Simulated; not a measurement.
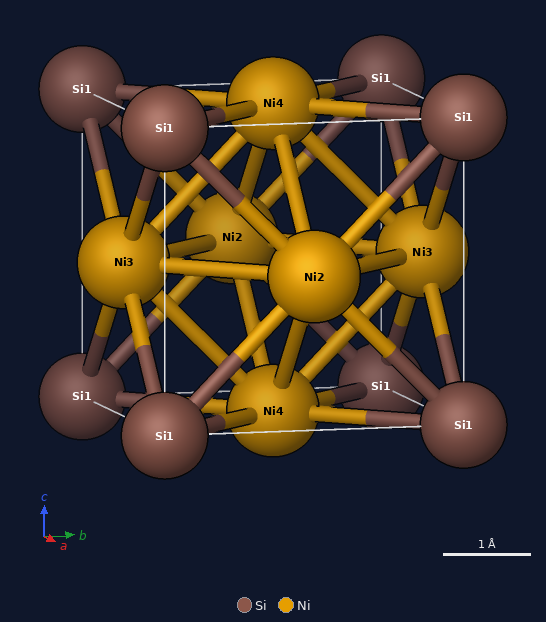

**Figure 1.** The structure (ball-and-stick view of the cell of the calculation, seen slightly off an axis; atoms are numbered from 1 in the order of the input). An atom can appear more than once, as a periodic image. Near neighbours in the periodic cell (some may lie outside the picture): Si has 12 Ni at 2.53 Å; Ni has 8 Ni at 2.53 Å and 4 Si at 2.53 Å.

# Ni₃Si: single-point calculation

The run: single-point calculation of Ni₃Si (Pm-3m, 4 atoms in the cell). Method and program: DFT PBE, scalar-relativistic, plane waves, PAW, no spin polarisation.

The structure derives from an entry of the Crystallography Open Database. It belongs to a series of runs on one base structure; here: volume × 1.06. Figures and captions count atoms from 1; the log counts them from 0 in places.

What the program printed
```
Engine: dft, aarch64-unknown-linux-gnu
Pseudopotentials: kind: paw
Pseudopotential: Si, paw, valence charge 4, recommended cutoff 420 eV (normal), Si.paw
Pseudopotential: Ni, paw, valence charge 18, recommended cutoff 420 eV (normal), Ni.paw
Functional definition: PBE
  parameter kappa = 0.804
  parameter beta = 0.06672455060314922
  exchange = pbe_x(kappa = kappa, mu = beta*pi^2/3)
  correlation = pbe_c(beta = beta)
Crystal: 4 atoms, lattice volume = 45.692 Å³
Basis set: ecut = 420 eV, 895 PW (Γ), exchange–correlation on 48×48×48 points (8 copies of the dense FFT grid, shifted against one another)
Bands: 35, of which v1, the nominal top of the filled ones, is band 29 counted from 1 (28 counted from 0)
Symmetry: 48 space group operations
Space group: Pm-3m (ITA 221), of the structure as read, at distance tolerance 3.6e-5 Å
k-points: 84 of 1728
Non-local potential: Si, projectors of the file, l = 0: 2, l = 1: 2, l = 2: 2
Non-local potential: Ni, projectors of the file, l = 0: 3, l = 1: 2, l = 2: 3, l = 3: 1
PAW form: soft (Blöchl's): semilocal exchange-correlation on the pseudo side does not see the compensation charge
PAW one-centre angular grid: Si, 110 points (default); XC on 64 Gauss nodes
PAW one-centre angular grid: Ni, 590 points (default); XC on 64 Gauss nodes
Initial density: superposition of atomic densities (neutral atoms: chi_scale 0, normalization atom), corrected by the library's trained network
Initial wavefunctions: pseudopotential atomic-orbital guess
Functional: x = pbe(κ = 0.804, μ = 0.2195149727645171), c = pbe(β = 0.06672455060314922)
SCF iter   1: F=—  HF=-18156.714086 eV  |F-HF|=—  |Δ(HF+E_count)|=         —  Δρ=3.40e-3  dr2=5.69e-3  ethr=1.77e-3  ⟨swp⟩=5.2  Hψ=10422  notcnv=0
preconditioner: auto → Kerker (q_TF=auto, 2.839 Å⁻¹)  [metal: Δε(μ)=0.037 eV  Ē_g=6.945 eV  σ=0.100 eV  W_gap=0.21  n_scr=18 (ndim 8)  ℏωp=32.0 eV  f_vac=0.000  D(μ)=2.15/eV (n_scr^D=18)]
SCF iter   2: F=—  HF=-18156.714115 eV  |F-HF|=—  |Δ(HF+E_count)|=   2.95e-5  Δρ=1.77e-3  dr2=1.90e-3  ethr=9.81e-6  ⟨swp⟩=2.0  Hψ=5607  notcnv=0
SCF iter   3: F=—  HF=-18156.713781 eV  |F-HF|=—  |Δ(HF+E_count)|=   3.34e-4  Δρ=9.30e-4  dr2=4.23e-4  ethr=3.27e-6  ⟨swp⟩=2.5  Hψ=3947  notcnv=0
SCF iter   4: F=—  HF=-18156.713698 eV  |F-HF|=—  |Δ(HF+E_count)|=   8.38e-5  Δρ=2.63e-4  dr2=4.76e-5  ethr=7.30e-7  ⟨swp⟩=2.0  Hψ=3839  notcnv=0
SCF iter   5: F=—  HF=-18156.713564 eV  |F-HF|=—  |Δ(HF+E_count)|=   1.34e-4  Δρ=5.81e-5  dr2=9.75e-7  ethr=8.21e-8  ⟨swp⟩=2.0  Hψ=3774  notcnv=0
SCF iter   6: F=—  HF=-18156.713564 eV  |F-HF|=—  |Δ(HF+E_count)|=   6.06e-8  Δρ=1.70e-5  dr2=1.50e-7  ethr=1.68e-9  ⟨swp⟩=2.2  Hψ=4323  notcnv=0
SCF iter   7: F=-18156.713564 eV  HF=-18156.713564 eV  |F-HF|=5.50e-8  |Δ(HF+E_count)|=   2.44e-8  Δρ=1.19e-5  dr2=5.38e-8  ethr=1.72e-10  ⟨swp⟩=10.7  Hψ=20373  notcnv=0
SCF 1 converged in 7 iterations: F = -18156.713564 eV  dr2 = 5.38e-8
  greatest PAW one-centre occupation: 1.001 electrons in one spin orbital (limit 2), on the Ni atom at site 1 (counted from 0), in its partial waves of l = 1
```

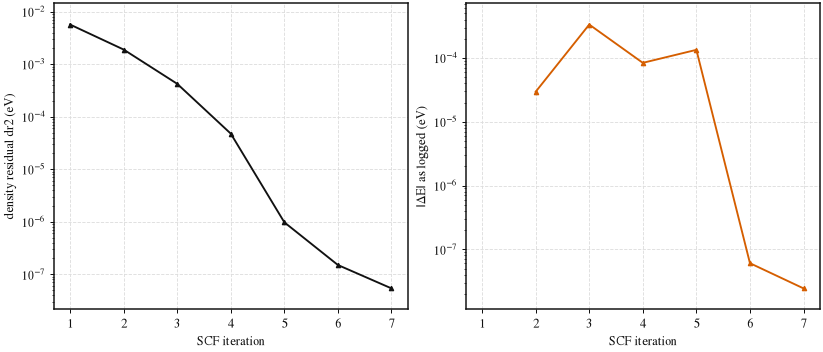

**Figure 2.** Convergence of the self-consistent field: density residual dr2 and size of the energy change against the SCF iteration. The residual falls at every step.

```
SCF converged after 7 iterations
Free energy (F): -18156.713564 eV
Harris-Foulkes:  -18156.713564 eV  (|F-HF|=5.50e-8)
Internal energy: -18156.702593 eV  (E = F + TS)
E sigma→0 (E₀):  -18156.708078 eV
Entropy (-TS):   -0.010971 eV (-2.743 meV/atom)
Fermi energy:    16.279786 eV
--- Per-component energies (eV) ---
  E_band       = -907.067442
  E_kinetic    = 890.910720
  E_local      = -11894.534030  (includes V_loc(G=0)·N_el)
  E_nonlocal   = 1933.687367
  E_hartree    = 5062.539112
  E_xc         = -310.719412
  E_vxc        = -376.439382  (∫ρ·V_xc dr)
  E_paw        = -5405.672771  (= ΣΔE_a)
  E_vpaw       = -1585.802873  (= ΣTr[D̂ρ^β])
  E_aug_tail   = 0.001494  (compensation charges beyond the density's cutoff)
  E_ewald      = -8432.915073
  E_smearing   = -0.010971  (= −TS)
  E_closure    = -0.000000  (closes the sum)
  Σ components = -18156.713564   (vs F -18156.713564, Δ=0.00e0)
--- Forces (eV/Å), atoms counted from 1 ---
  atom   1  Si    -0.00000000     0.00000000     0.00000000
  atom   2  Ni     0.00000000    -0.00000000    -0.00000000
  atom   3  Ni     0.00000000    -0.00000000    -0.00000000
  atom   4  Ni     0.00000000    -0.00000000    -0.00000000
  max |Σ_I F_I| component: 9.45e-29 eV/Å
--- Stress (GPa, compression-positive) ---
      -10.824834      -0.000000      -0.000000
       -0.000000     -10.824834       0.000000
       -0.000000       0.000000     -10.824834
  P = ⅓ Tr σ = -10.8248 GPa (-108.248 kbar)
--- Band table (eV; the first three rows and the last of 84) ---
  k-point 0: bands = ["-86.7882", "-86.7608", "-86.7608", "-47.2485", "-47.2485", "-47.2485", "-47.2058", "-47.2058", "-47.2058", "-47.0603", "-47.0603", "-47.0603", "4.7398", "11.7053", "12.5256", "12.5256", "13.0104", "13.0104", "13.0104", "14.8523", "14.8523", "14.8523", "15.4067", "15.4067", "15.4067", "15.7024", "15.7024", "16.0056", "16.3058", "16.3058", "16.3058", "20.5368", "22.3006", "22.3006", "26.3466"]
  k-point 1: bands = ["-86.7878", "-86.7613", "-86.7608", "-47.2476", "-47.2476", "-47.2472", "-47.2061", "-47.2061", "-47.2059", "-47.0618", "-47.0610", "-47.0610", "4.8173", "11.7165", "12.4050", "12.5799", "13.0016", "13.0016", "13.0323", "14.6780", "14.6780", "14.8286", "15.1545", "15.5129", "15.5129", "15.7037", "15.7147", "15.9748", "16.3059", "16.4469", "16.4469", "20.7398", "22.2907", "22.5508", "26.0991"]
  k-point 2: bands = ["-86.7866", "-86.7624", "-86.7608", "-47.2447", "-47.2447", "-47.2435", "-47.2071", "-47.2071", "-47.2061", "-47.0661", "-47.0628", "-47.0628", "5.0468", "11.5780", "12.1788", "12.7369", "12.9711", "12.9711", "13.0954", "14.4337", "14.4337", "14.7608", "14.7693", "15.5334", "15.5334", "15.6444", "15.7039", "15.8860", "16.3061", "16.8999", "16.8999", "20.9964", "22.2618", "23.3380", "25.2815"]
  k-point 83: bands = ["-86.7699", "-86.7699", "-86.7699", "-47.2701", "-47.2701", "-47.2701", "-47.1919", "-47.1623", "-47.1623", "-47.1623", "-47.0322", "-47.0322", "8.3929", "12.2730", "12.2730", "12.2730", "12.7207", "12.7207", "12.7207", "14.2430", "14.2430", "14.2430", "14.9468", "14.9468", "14.9468", "15.1373", "15.1373", "15.9046", "16.0874", "16.0874", "16.0874", "17.2508", "20.0138", "20.0138", "20.0138"]
```

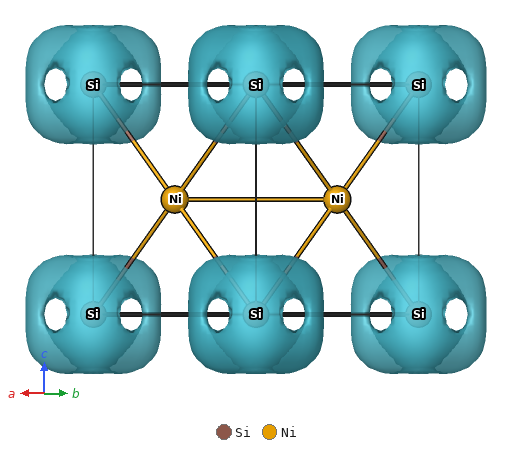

**Figure 3.** Isosurface of the ELF at 0.6 (cyan), seen along [110]. Core shells and regions of very low density are left out. Sticks mark near contacts. The outline is the cell set on symmetry axes. Profiles from the grid: Si–Ni (2.53 Å): the ELF is about 0.40 at the midpoint. Ni–Ni (2.53 Å): the ELF is about 0.25 at the midpoint; no shared electron pair. The plotted fields are those of the smooth pseudo-waves, so they aren't physical inside the PAW spheres.

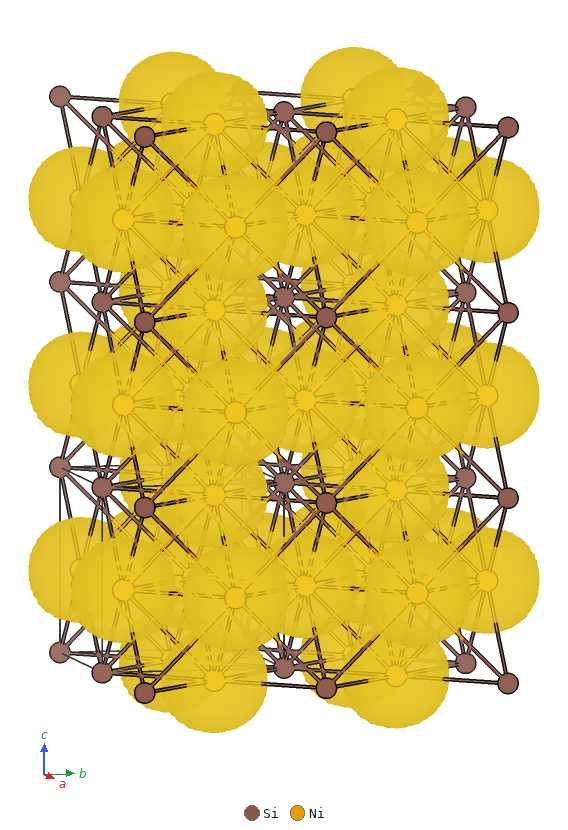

**Figure 4.** Isosurface of the valence electron density at 0.4 e/Å³ (yellow), seen slightly off an axis. Sticks mark near contacts. The outline is the cell set on symmetry axes. At this value the density breaks into separate islands; it holds about 85 % of the electrons treated as valence (semicore included). It is pinched off along the Si–Ni (2.53 Å) and Ni–Ni (2.53 Å) contacts. On the grid the lowest density along these lines, outside the cores, is 0.33 e/Å³ (Si–Ni, 2.53 Å) and 0.31 e/Å³ (Ni–Ni, 2.53 Å).

The run was set up as follows.

Input
```yaml
crystal:
  lattice:
    - [3.5750353451, 0.0, 0.0]
    - [0.0, 3.5750353451, 0.0]
    - [0.0, 0.0, 3.5750353451]
  atoms:
    - { symbol: Si, position: [0.0, 0.0, 0.0] }
    - { symbol: Ni, position: [0.0, 0.5, 0.5] }
    - { symbol: Ni, position: [0.5, 0.0, 0.5] }
    - { symbol: Ni, position: [0.5, 0.5, 0.0] }
basis:
  ecutwfc: 420
kpoints:
  mp_grid: { grid: [12, 12, 12] }
hamiltonian:
  xc: pbe
scf:
  occupations: { method: gaussian, width: 0.1 }
output:
  forces: true
  stress: true
  eigenvalues: true
  write_density: true
  write_potential: true
  elf: true
  volumetric_format: npy
```

Launched with:
```bash
dft run input.yaml --threads 1 --pin off --max-ram 2560MiB --backend cpu --events-out ev --progress --plain --runs-dir out
```

Key numbers

| quantity | value |
| --- | --- |
| outcome | converged |
| space group (tolerance 0.01 Å) | Pm-3m (221) |
| electrons treated | 58 |
| free energy | −18156.7136 eV |
| Fermi energy | 16.280 eV |
| gap on the k-point mesh | none (metallic) |
| pressure | −10.82 GPa |
| largest force (length of the vector) | under 0.001 eV/Å |
| hardware | 1 thread of Arm Neoverse V1, 24 GiB of memory available, shared host |
| wall time | 9.7 s |
| peak memory | 0.38 GiB |

The run has no spin polarisation, so a magnetic state may lie lower. The cell is under a tension of 10.8 GPa at this level, so it is not at its volume of zero pressure.
